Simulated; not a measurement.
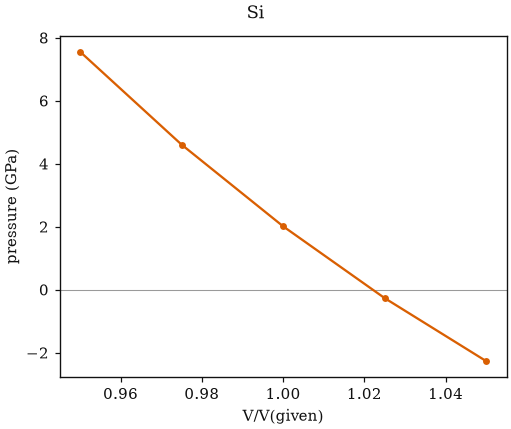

Calculation: periodic Kohn-Sham DFT of a crystal at fixed atoms, scaled to the stated factor times the given cell; pressure positive in compression. Level: PBE.

- method: frozen-core PAW
- relativity: scalar
- k mesh: 12×12×12
- occupations: Fermi–Dirac
- smearing width: 0.08 eV
- wave cutoff: 420 eV
- PAW set: soft_2

Cell as given: a = 3.840 Å, b = 3.840 Å, c = 3.840 Å, α = 60.00°, β = 60.00°, γ = 60.00°; 2 atoms.

**Figure.** Pressure against V/V(given) for Si, space group Fd-3m (No. 227).

V(given) is 20.02 Å³/atom.

The pressure falls from 7.556 GPa at V/V(given) 0.950 to −2.274 GPa at 1.050, and changes sign near 1.022. The volume at zero pressure from a fit of the pressures is 20.5 Å³/atom. The bulk modulus from that fit is 88.9 GPa.

Run times: 5 timed runs behind this (inputs of 2 atoms) took 1.7 to 27 s of wall time each (median 1.8 s), on one thread (processor not recorded). The program was a development build.
